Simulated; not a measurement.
Band-structure calculation, with input and output: BaTiO$_{3}$ (part 1 of 2)

BaTiO$_{3}$ (5 atoms in the cell), computed with DFT PBE+U, scalar-relativistic, plane waves, PAW, Ueff = 4 eV on Ti d, spin-polarised.

The structure derives from an entry of the Crystallography Open Database. Figures and captions count atoms from 1; the log counts them from 0 in places.

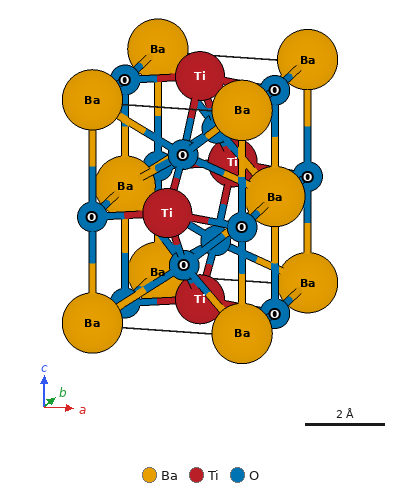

The input geometry (ball-and-stick view of the cell 2 times as large as that of the calculation, set on its symmetry axes, seen slightly off an axis).

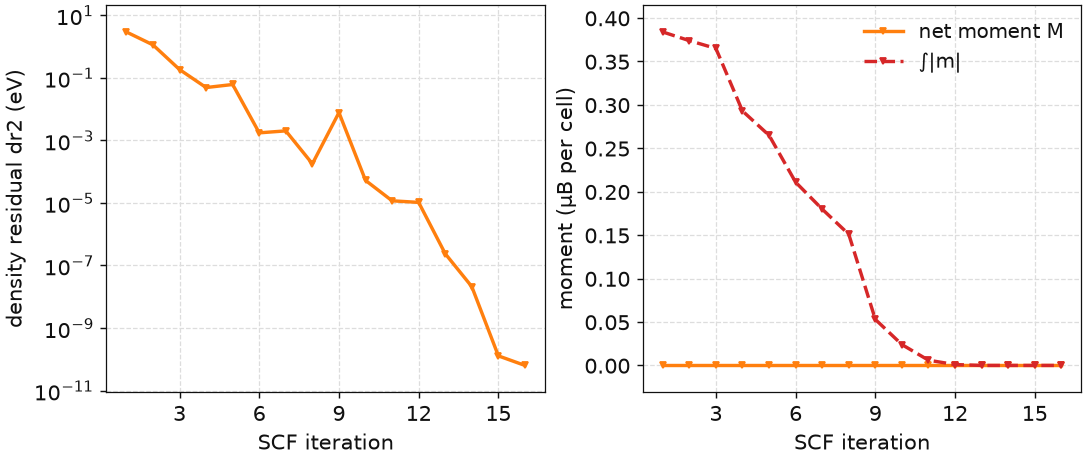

Convergence of the self-consistent field: density residual dr2 and magnetic moment against the SCF iteration. The residual comes down, with one marked jump up, by a factor of about 40, at step 9. The net moment stays at 0.0 μB per cell, and ∫|m| falls to zero.

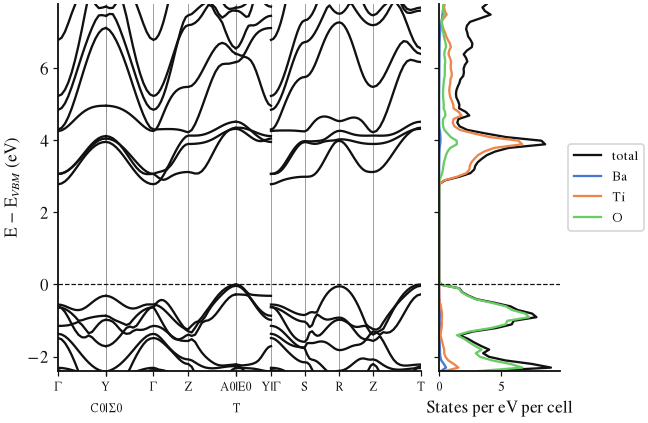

Band structure along Γ–Y–C0|Σ0–Γ–Z–A0|E0–T–Y|Γ–S–R–Z–T and density of states (projected on Löwdin-orthogonalised atomic shells), with energies from the valence-band top. There is a gap of 2.78 eV on this path, indirect, from A0 to Γ.

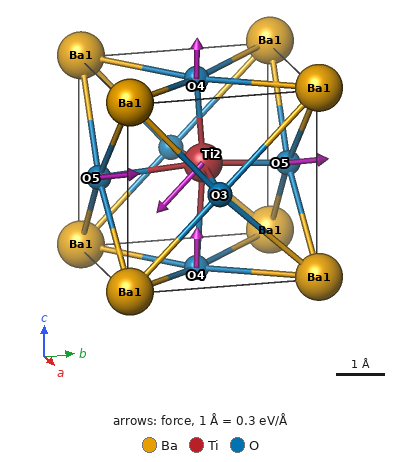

Forces on the atoms as pink arrows (ball-and-stick view of the cell of the calculation, seen slightly off an axis; atoms are numbered from 1 in the order of the input); the smallest are left out. The largest act on Ti2 (0.43 eV/Å); O4, O5 (0.27 eV/Å). The geometry is not a stationary point of this energy.

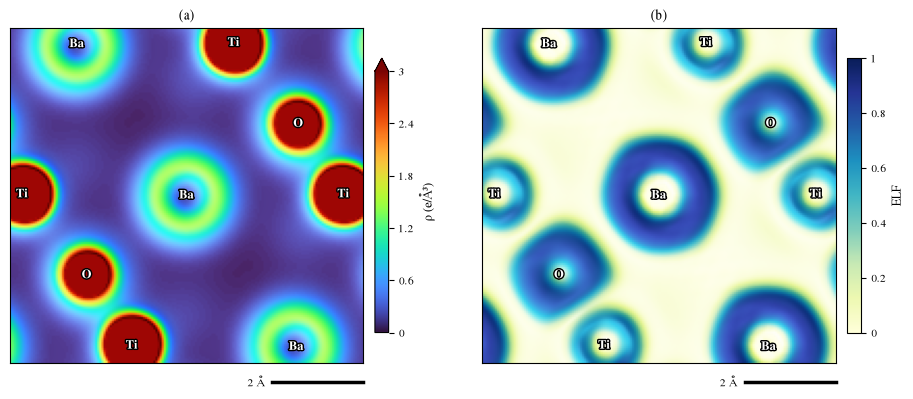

(a) valence electron density; (b) electron localisation function on the (111) plane of the conventional cell. The section cuts through Ba, Ti and O sites. Ti–O (1.85 Å): ρ at the midpoint is about 0.96 e/Å³; the ELF is about 0.25 at the midpoint. Ba–O (2.92 Å): ρ at the midpoint is about 0.16 e/Å³; the ELF is about 0.10 at the midpoint, which marks a largely ionic contact. Away from the nuclei the density in this plane falls to 0.03 e/Å³ at its lowest. The strong features right at Ba and Ti lie inside the PAW spheres (semicore, d or f shells) and say nothing about bonding. The fields are those of the smooth PAW valence density.

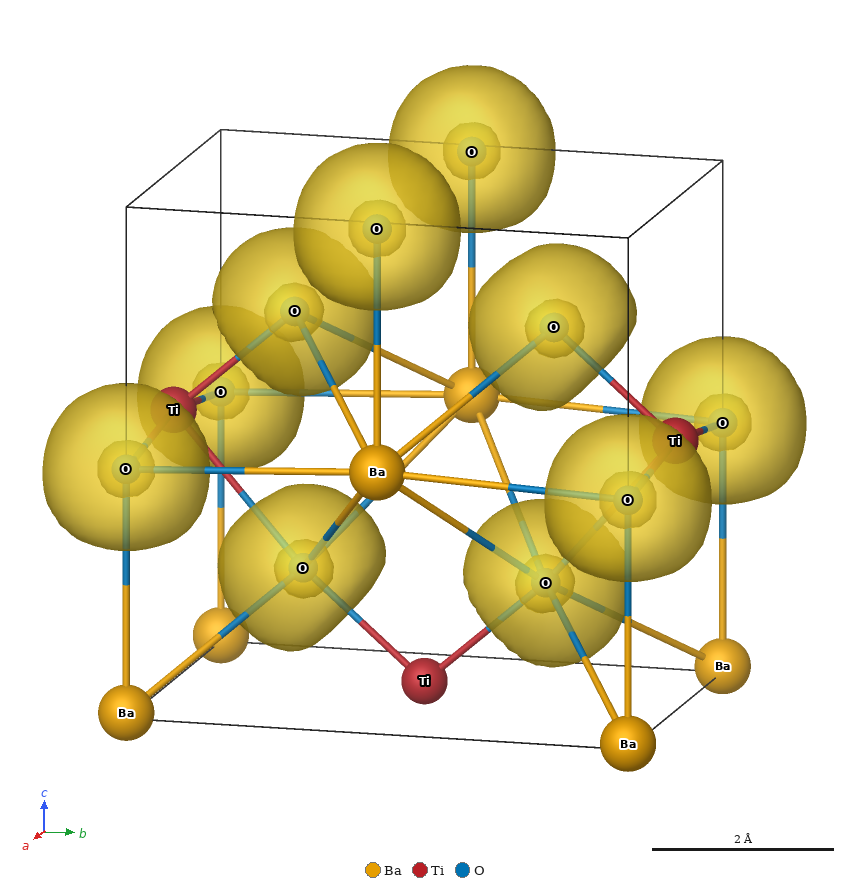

Isosurface of the electron localisation function at 0.65 (yellow), seen slightly off an axis. Core shells and regions of very low density are left out. Sticks mark near contacts. The outline is the cell set on symmetry axes. Values along the shortest contacts: Ti–O (1.85 Å): the ELF is about 0.25 at the midpoint. Ba–O (2.77 Å): the ELF is about 0.15 at the midpoint, which marks a contact without a shared pair.

The input that produced these results follows, with the program's output.

### The input
```yaml
crystal:
  lattice:
    - [3.9723905716, 0.0, 0.0]
    - [0.0, 2.8905577598, 2.9158992941]
    - [0.0, -2.8905577598, 2.9158992941]
  atoms:
    - { symbol: Ba, position: [0.0, 0.0115969521, 0.0115969521] }
    - { symbol: Ti, position: [0.5, 0.5278060064, 0.5278060064], spin: 1.0 }
    - { symbol: O, position: [0.0, 0.4872863765, 0.4872863765] }
    - { symbol: O, position: [0.5, 0.4931620084, 0.9763686566] }
    - { symbol: O, position: [0.5, 0.9763686566, 0.4931620084] }
basis:
  ecutwfc: 420
kpoints:
  mp_grid: { grid: [8, 8, 8] }
  band_path:
    path:
      - [[0.0, 0.0, 0.0], [0.0, 0.5, 0.5], [0.0, 0.50432652, 0.49567348]]
      - [[0.0, 0.49567348, -0.49567348], [0.0, 0.0, 0.0], [0.5, 0.0, 0.0], [0.5, 0.49567348, -0.49567348]]
      - [[0.5, 0.50432652, 0.49567348], [0.5, 0.5, 0.5], [0.0, 0.5, 0.5]]
      - [[0.0, 0.0, 0.0], [0.0, 0.5, 0.0], [0.5, 0.5, 0.0], [0.5, 0.0, 0.0], [0.5, 0.5, 0.5]]
    npoints: 14
hamiltonian:
  xc: pbe
  hubbard: { sites: [{ species: Ti, l: d, u_eff: 4.0 }] }
scf:
  occupations: { method: gaussian, width: 0.02 }
  n_extra_bands: 12
output:
  forces: true
  stress: true
  eigenvalues: true
  populations: true
  dos: { projected: true, de: 0.02, nscf_kmesh: { grid: [12, 12, 12] } }
  bader: true
  write_density: true
  write_potential: true
  elf: true
  volumetric_format: npy
magnetization:
  spin_polarized: true
```

Command:
```bash
dft run input.yaml --threads 1 --pin off --max-ram 2560MiB --backend cpu --events-out ev --progress --plain --runs-dir out
```

### Output
```
Ba: projections on atomic orbitals take those of the free atom [Kr 4d10] 5s2 5p6 6s2, of charge +0.00 (hamiltonian.pseudopotentials.projection_atoms); the dataset's partial waves leave at most 9.7e-6 of an orbital's norm unspanned inside its sphere
Ti: projections on atomic orbitals take those of the free atom [Ne] 3s2 3p6 3d2 4s2, of charge +0.00 (hamiltonian.pseudopotentials.projection_atoms); the dataset's partial waves leave at most 4.1e-7 of an orbital's norm unspanned inside its sphere
O: projections on atomic orbitals take those of the free atom [He] 2s2 2p4, of charge +0.00 (hamiltonian.pseudopotentials.projection_atoms); the dataset's partial waves leave at most 1.9e-8 of an orbital's norm unspanned inside its sphere
scf.n_extra_bands = 12 over 20 filled bands (N_el = 40.0): the run solves 32 bands
Engine: dft, x86_64-unknown-linux-gnu
Pseudopotentials: kind: paw
Pseudopotential: Ba, paw, valence charge 10, recommended cutoff 420 eV (normal), Ba.paw
Pseudopotential: Ti, paw, valence charge 12, recommended cutoff 420 eV (normal), Ti.paw
Pseudopotential: O, paw, valence charge 6, recommended cutoff 420 eV (normal), O.paw
Functional definition: PBE
  parameter kappa = 0.804
  parameter beta = 0.06672455060314922
  exchange = pbe_x(kappa = kappa, mu = beta*pi^2/3)
  correlation = pbe_c(beta = beta)
Crystal: 5 atoms, lattice volume = 66.963 Å³
Basis set: ecut = 420 eV, 1333 PW (Γ), exchange–correlation on 54×60×60 points (8 copies of the dense FFT grid, shifted against one another)
Bands: 32, of which v1, the nominal top of the filled ones, is band 20 counted from 1 (19 counted from 0)
Symmetry: 4 space group operations
Space group: Amm2 (ITA 38), of the structure as read, at distance tolerance 4.1e-5 Å
Magnetic group: BNS 38.187 (UNI 285), of the structure as read, at distance tolerance 4.1e-5 Å
k-points: 105 of 512 (time reversal used)
Non-local potential: Ba, projectors of the file, l = 0: 3, l = 1: 2, l = 2: 2, l = 3: 2
Non-local potential: Ti, projectors of the file, l = 0: 3, l = 1: 2, l = 2: 3, l = 3: 1
Non-local potential: O, projectors of the file, l = 0: 2, l = 1: 2, l = 2: 1
PAW form: soft (Blöchl's): semilocal exchange-correlation on the pseudo side does not see the compensation charge
PAW one-centre angular grid: Ba, 194 points (default); XC on 64 Gauss nodes
PAW one-centre angular grid: Ti, 590 points (default); XC on 64 Gauss nodes
PAW one-centre angular grid: O, 110 points (default); XC on 64 Gauss nodes
Initial density: superposition of atomic densities (chi_scale 0.1, normalization cell, long waves kept (reshape's long-wave potential 0.00 eV rms))
Starting moments: Σ|m| = 1 μB on 1 of 5 sites
Initial wavefunctions: pseudopotential atomic-orbital guess
Functional: x = pbe(κ = 0.804, μ = 0.2195149727645171), c = pbe(β = 0.06672455060314922)
```

Time and hardware: the PBE+U single point behind this (5 atoms in its input) took 4.4 min on one thread of Intel Xeon Platinum 8488C (Sapphire Rapids), with a peak memory of 1.1 GiB. The host was shared with other jobs. The program was a development build.
